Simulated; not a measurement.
**Single-point calculation of K3LuCl6**

K3LuCl6 (10 atoms in the cell), computed with DFT, PBE, plane waves, PAW, Ueff = 7 eV on Cl p, no spin polarisation.

The structure derives from a Materials Project entry.

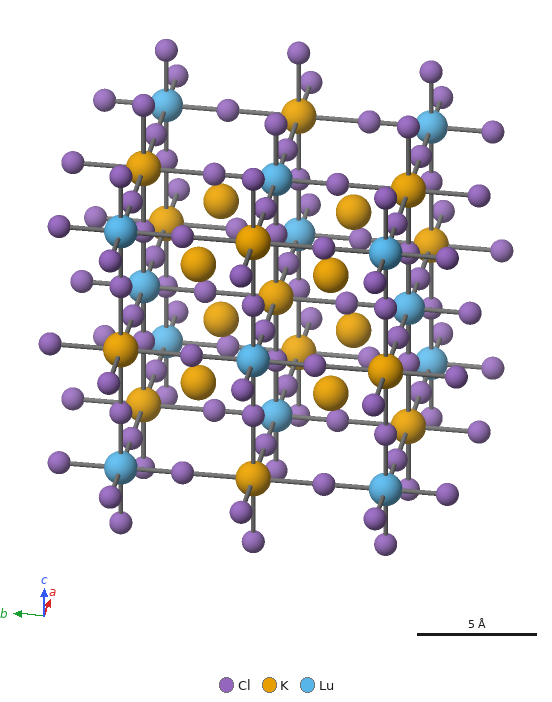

Figure 1. The structure (ball-and-stick view of the cell 4 times as large as that of the calculation, set on its symmetry axes, seen at an oblique angle; bonded neighbours outside the cell are drawn too). An atom can appear more than once, as a periodic image.

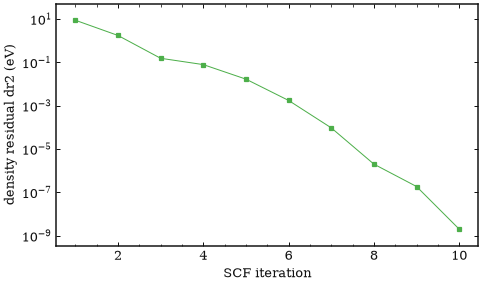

Figure 2. Convergence of the self-consistent field: density residual dr2 against the SCF iteration. The residual falls at every step.

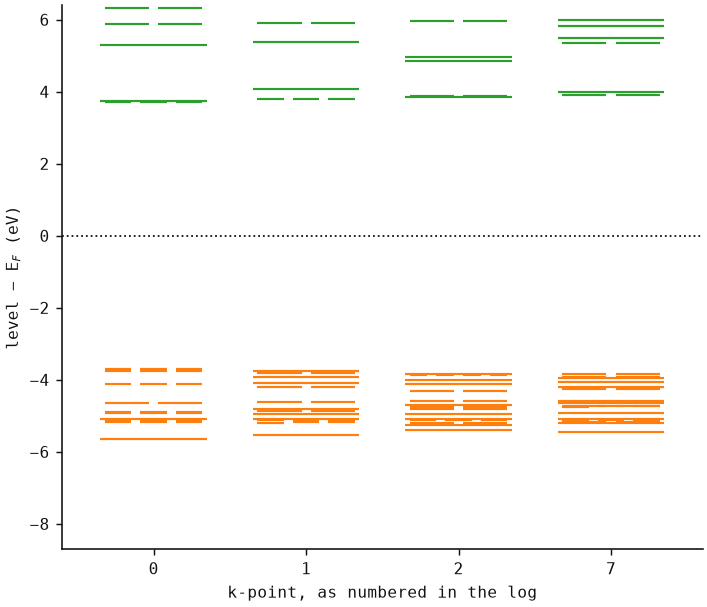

Figure 3. Kohn–Sham levels near the Fermi level (dotted) at the few k-points that the log prints; levels within 0.02 eV of each other stand side by side. Among these points the highest filled and lowest empty levels are 7.42 eV apart, which is the gap on the mesh.

The input and output of the run follow.

The input:
```yaml
crystal:
  lattice:
    - [0.0, 5.6504416964, 5.6504416964]
    - [5.6504416964, 0.0, 5.6504416964]
    - [5.6504416964, 5.6504416964, 0.0]
  atoms:
    - { symbol: Cl, position: [0.7669758422, 0.2330241578, 0.2330241578] }
    - { symbol: Cl, position: [0.2330241578, 0.2330241578, 0.7669758422] }
    - { symbol: Cl, position: [0.2330241578, 0.7669758422, 0.7669758422] }
    - { symbol: Cl, position: [0.2330241578, 0.7669758422, 0.2330241578] }
    - { symbol: Cl, position: [0.7669758422, 0.2330241578, 0.7669758422] }
    - { symbol: Cl, position: [0.7669758422, 0.7669758422, 0.2330241578] }
    - { symbol: K, position: [0.75, 0.75, 0.75] }
    - { symbol: K, position: [0.25, 0.25, 0.25] }
    - { symbol: K, position: [0.5, 0.5, 0.5] }
    - { symbol: Lu, position: [0.0, 0.0, 0.0] }
basis:
  ecutwfc: 420
kpoints:
  mp_grid: { grid: [4, 4, 4] }
hamiltonian:
  xc: pbe
  hubbard: { sites: [{ species: Cl, l: p, u_eff: 7.0 }] }
scf:
  occupations: { method: gaussian, width: 0.02 }
  initial_density: { chi_scale: 0.0 }
output:
  forces: true
  eigenvalues: true
  stress: true
```

Run as:
```bash
dft run input.yaml --threads 8 --pin off --max-ram 14336MiB --backend cpu --events-out ev --progress --plain --runs-dir out
```

Output:
```
Cl: projections on atomic orbitals take those of the free atom [Ne] 3s2 3p5, of charge +0.00 (hamiltonian.pseudopotentials.projection_atoms); the dataset's partial waves leave at most 2.1e-7 of an orbital's norm unspanned inside its sphere
K: projections on atomic orbitals take those of the free atom [Ne] 3s2 3p6 4s1, of charge +0.00 (hamiltonian.pseudopotentials.projection_atoms); the dataset's partial waves leave at most 2.3e-7 of an orbital's norm unspanned inside its sphere
Lu: projections on atomic orbitals take those of the free atom [Kr 4d10] 4f14 5s2 5p6 5d1 6s2, of charge +0.00 (hamiltonian.pseudopotentials.projection_atoms); the dataset's partial waves leave at most 5.1e-5 of an orbital's norm unspanned inside its sphere
Engine: dft, x86_64-unknown-linux-gnu
Pseudopotentials: kind: paw
Pseudopotential: Cl, paw, valence charge 7, recommended cutoff 420 eV (normal), Cl.paw
Pseudopotential: K, paw, valence charge 9, recommended cutoff 420 eV (normal), K.paw
Pseudopotential: Lu, paw, valence charge 25, recommended cutoff 420 eV (normal), Lu.paw
Functional definition: PBE
  parameter kappa = 0.804
  parameter beta = 0.06672455060314922
  exchange = pbe_x(kappa = kappa, mu = beta*pi^2/3)
  correlation = pbe_c(beta = beta)
Crystal: 10 atoms, lattice volume = 360.809 Å³
Basis set: ecut = 420 eV, 7119 PW (Γ), exchange–correlation on 108×108×108 points (8 copies of the dense FFT grid, shifted against one another)
Bands: 57, of which v1, the nominal top of the filled ones, is band 47 counted from 1 (46 counted from 0)
Symmetry: 48 space group operations
Space group: Fm-3m (ITA 225), of the structure as read, at distance tolerance 7.1e-5 Å
k-points: 8 of 64
Non-local potential: Cl, projectors of the file, l = 0: 2, l = 1: 2, l = 2: 2
Non-local potential: K, projectors of the file, l = 0: 3, l = 1: 2, l = 2: 2
Non-local potential: Lu, projectors of the file, l = 0: 3, l = 1: 2, l = 2: 2, l = 3: 3
PAW form: soft (Blöchl's): semilocal exchange-correlation on the pseudo side does not see the compensation charge
PAW one-centre angular grid: Cl, 110 points (default); XC on 64 Gauss nodes
PAW one-centre angular grid: K, 110 points (default); XC on 64 Gauss nodes
PAW one-centre angular grid: Lu, 590 points (default); XC on 64 Gauss nodes
Initial density: superposition of atomic densities (chi_scale 0, normalization cell)
Initial wavefunctions: pseudopotential atomic-orbital guess
Functional: x = pbe(κ = 0.804, μ = 0.2195149727645171), c = pbe(β = 0.06672455060314922)
SCF iter   1: F=—  HF=-25838.249579 eV  |F-HF|=—  |Δ(HF+E_count)|=         —  Δρ=3.23e-2  dr2=8.83e0  ethr=3.10e-3  ⟨swp⟩=6.8  Hψ=1672  notcnv=0
preconditioner: auto → Resta (q_TF=auto, 2.180 Å⁻¹)  ε∞=2.8  [insulator: Δε(μ)=6.013 eV  Ē_g=13.109 eV  σ=0.020 eV  W_gap=1.00  n_scr=58 (ndim 8)  ℏωp=17.5 eV  f_vac=0.026  D(μ)=0.00/eV (n_scr^D=0)  ε∞_Penn≈2.8]
SCF iter   2: F=—  HF=-25837.028964 eV  |F-HF|=—  |Δ(HF+E_count)|=    1.22e0  Δρ=1.46e-2  dr2=1.75e0  ethr=3.10e-3  ⟨swp⟩=3.0  Hψ=913  notcnv=0  defer=43
SCF iter   3: F=—  HF=-25837.049976 eV  |F-HF|=—  |Δ(HF+E_count)|=   2.10e-2  Δρ=5.23e-3  dr2=1.55e-1  ethr=1.86e-3  ⟨swp⟩=3.4  Hψ=816  notcnv=0  defer=38
SCF iter   4: F=—  HF=-25837.015450 eV  |F-HF|=—  |Δ(HF+E_count)|=   3.45e-2  Δρ=4.58e-3  dr2=7.92e-2  ethr=1.65e-4  ⟨swp⟩=3.1  Hψ=1077  notcnv=0  defer=38
SCF iter   5: F=—  HF=-25836.989840 eV  |F-HF|=—  |Δ(HF+E_count)|=   2.56e-2  Δρ=1.79e-3  dr2=1.69e-2  ethr=8.42e-5  ⟨swp⟩=3.0  Hψ=979  notcnv=0  defer=38
SCF iter   6: F=—  HF=-25836.988790 eV  |F-HF|=—  |Δ(HF+E_count)|=   1.05e-3  Δρ=5.14e-4  dr2=1.76e-3  ethr=1.80e-5  ⟨swp⟩=2.6  Hψ=663  notcnv=0  defer=38
SCF iter   7: F=—  HF=-25836.988072 eV  |F-HF|=—  |Δ(HF+E_count)|=   7.18e-4  Δρ=1.20e-4  dr2=9.57e-5  ethr=1.88e-6  ⟨swp⟩=2.1  Hψ=838  notcnv=0  defer=38
SCF iter   8: F=—  HF=-25836.987914 eV  |F-HF|=—  |Δ(HF+E_count)|=   1.58e-4  Δρ=2.03e-5  dr2=2.03e-6  ethr=1.02e-7  ⟨swp⟩=2.0  Hψ=618  notcnv=0  defer=38
SCF iter   9: F=—  HF=-25836.987915 eV  |F-HF|=—  |Δ(HF+E_count)|=   5.06e-7  Δρ=7.77e-6  dr2=1.88e-7  ethr=2.16e-9  ⟨swp⟩=2.2  Hψ=790  notcnv=0  defer=38
SCF iter  10: F=-25836.987915 eV  HF=-25836.987915 eV  |F-HF|=4.43e-9  |Δ(HF+E_count)|=   1.97e-7  Δρ=8.85e-7  dr2=2.03e-9  ethr=1.06e-10  ⟨swp⟩=16.1  Hψ=2727  notcnv=0
SCF 1 converged in 10 iterations: F = -25836.987915 eV  dr2 = 2.03e-9
  greatest PAW one-centre occupation: 0.997 electrons in one spin orbital (limit 2), on the Lu atom at site 9 (counted from 0), in its partial waves of l = 0
SCF converged after 10 iterations
Free energy (F): -25836.987915 eV
Harris-Foulkes:  -25836.987915 eV  (|F-HF|=4.43e-9)
Internal energy: -25836.987915 eV  (E = F + TS)
E sigma→0 (E₀):  -25836.987915 eV
Fermi energy:    1.411057 eV
--- Per-component energies (eV) ---
  E_band       = -928.835407
  E_kinetic    = 2153.475765
  E_local      = -13946.192076  (includes V_loc(G=0)·N_el)
  E_nonlocal   = 784.501091
  E_hartree    = 5695.363978
  E_xc         = -1270.587546
  E_vxc        = -1490.005236  (∫ρ·V_xc dr)
  E_hubbard    = 5.280632  (on-site DFT+U / exact-exchange correction)
  E_vhub       = -109.863526  (the Hubbard potential's part of the band-sum identity)
  E_paw        = -13674.826305  (= ΣΔE_a)
  E_vpaw       = 288.519352  (= ΣTr[D̂ρ^β])
  E_aug_tail   = 0.000551  (compensation charges beyond the density's cutoff)
  E_ewald      = -5584.004004
  E_smearing   = -0.000000  (= −TS)
  E_closure    = -0.000000  (closes the sum)
  Σ components = -25836.987915   (vs F -25836.987915, Δ=0.00e0)
--- Forces (eV/Å), atoms counted from 1 ---
  atom   1  Cl     0.00244212    -0.00000000    -0.00000000
  atom   2  Cl     0.00000000    -0.00000000     0.00244212
  atom   3  Cl    -0.00244212     0.00000000     0.00000000
  atom   4  Cl     0.00000000     0.00244212    -0.00000000
  atom   5  Cl    -0.00000000    -0.00244212    -0.00000000
  atom   6  Cl     0.00000000     0.00000000    -0.00244212
  atom   7  K      0.00000000    -0.00000000    -0.00000000
  atom   8  K      0.00000000    -0.00000000     0.00000000
  atom   9  K      0.00000000    -0.00000000     0.00000000
  atom  10  Lu    -0.00000000    -0.00000000     0.00000000
  max |Σ_I F_I| component: 3.18e-18 eV/Å
--- Stress (GPa, compression-positive) ---
       -0.015621      -0.000000      -0.000000
       -0.000000      -0.015621      -0.000000
        0.000000       0.000000      -0.015621
  P = ⅓ Tr σ = -0.0156 GPa (-0.156 kbar)
--- Band table (eV; the first three rows and the last of 8) ---
  k-point 0: bands = ["-55.0590", "-28.2506", "-28.2504", "-26.4534", "-25.6712", "-25.6712", "-25.6712", "-11.7993", "-11.7002", "-11.7002", "-11.7002", "-11.6965", "-11.6965", "-11.6965", "-11.4900", "-11.4900", "-11.4900", "-11.4417", "-11.4417", "-9.9343", "-9.9343", "-9.9343", "-4.2226", "-3.7711", "-3.7711", "-3.7711", "-3.7006", "-3.7006", "-3.7006", "-3.6692", "-3.5120", "-3.5120", "-3.5120", "-3.4915", "-3.4915", "-3.4915", "-3.2481", "-3.2481", "-2.7158", "-2.7158", "-2.7158", "-2.3605", "-2.3605", "-2.3605", "-2.2968", "-2.2968", "-2.2968", "5.1190", "5.1190", "5.1190", "5.1495", "6.7096", "7.2810", "7.2810", "7.7410", "7.7410", "7.8608"]
  k-point 1: bands = ["-55.0581", "-28.2510", "-28.2508", "-26.4536", "-25.6714", "-25.6714", "-25.6713", "-11.8261", "-11.7090", "-11.7030", "-11.7030", "-11.6998", "-11.6998", "-11.6717", "-11.5107", "-11.5107", "-11.4645", "-11.4174", "-11.4174", "-9.9504", "-9.9330", "-9.9330", "-4.1254", "-3.7857", "-3.7760", "-3.7760", "-3.7059", "-3.7059", "-3.6991", "-3.6692", "-3.5292", "-3.4721", "-3.4721", "-3.4224", "-3.4224", "-3.3962", "-3.2200", "-3.2200", "-2.7967", "-2.7967", "-2.6726", "-2.5186", "-2.4168", "-2.4168", "-2.3761", "-2.3761", "-2.3488", "5.1987", "5.2074", "5.2074", "5.4916", "6.8004", "7.3190", "7.3190", "7.8425", "7.9351", "7.9351"]
  k-point 2: bands = ["-55.0571", "-28.2515", "-28.2510", "-26.4536", "-25.6716", "-25.6716", "-25.6714", "-11.8459", "-11.7150", "-11.7049", "-11.7049", "-11.7043", "-11.7043", "-11.6535", "-11.5221", "-11.5221", "-11.4406", "-11.4020", "-11.4020", "-9.9672", "-9.9317", "-9.9317", "-3.9725", "-3.8339", "-3.7809", "-3.7809", "-3.7102", "-3.7102", "-3.6976", "-3.6691", "-3.5524", "-3.4105", "-3.4105", "-3.3564", "-3.3564", "-3.2832", "-3.1729", "-3.1729", "-2.9113", "-2.9113", "-2.7053", "-2.6076", "-2.4698", "-2.4698", "-2.4627", "-2.4627", "-2.4225", "5.2728", "5.2966", "5.2966", "6.2606", "6.3712", "7.3758", "7.3758", "8.0614", "8.2477", "8.3613"]
  k-point 7: bands = ["-55.0568", "-28.2515", "-28.2515", "-26.4547", "-25.6717", "-25.6712", "-25.6712", "-11.8336", "-11.7298", "-11.7109", "-11.7109", "-11.6932", "-11.6930", "-11.6325", "-11.4937", "-11.4824", "-11.4824", "-11.4662", "-11.4031", "-9.9437", "-9.9304", "-9.9304", "-4.0373", "-3.7998", "-3.7739", "-3.7739", "-3.7055", "-3.7055", "-3.7050", "-3.6691", "-3.5004", "-3.3340", "-3.3309", "-3.3309", "-3.3131", "-3.3131", "-3.2483", "-3.1686", "-2.8413", "-2.8413", "-2.7787", "-2.6631", "-2.5525", "-2.5258", "-2.5258", "-2.4397", "-2.4397", "5.3108", "5.3108", "5.4086", "6.7660", "6.7660", "6.9124", "7.2371", "7.3948", "7.8447", "8.5836"]
Occupation matrices written to [file]
```

Summary:

- outcome: converged
- space group (tolerance 0.01 Å): Fm-3m (225)
- electrons treated: 94
- free energy: −25836.9879 eV
- Fermi energy: 1.411 eV
- gap on the k-point mesh: 7.42 eV
- pressure: −0.02 GPa
- largest force (length of the vector): 0.002 eV/Å
- hardware: 8 threads of Intel Xeon (Granite Rapids), 32 GiB of memory available, shared host
- wall time: 1.6 s (CPU time 9.9 s)
- peak memory: 1.2 GiB

Remarks:

Settings chosen away from the usual ones: scf.initial_density.chi_scale set to 0.0.
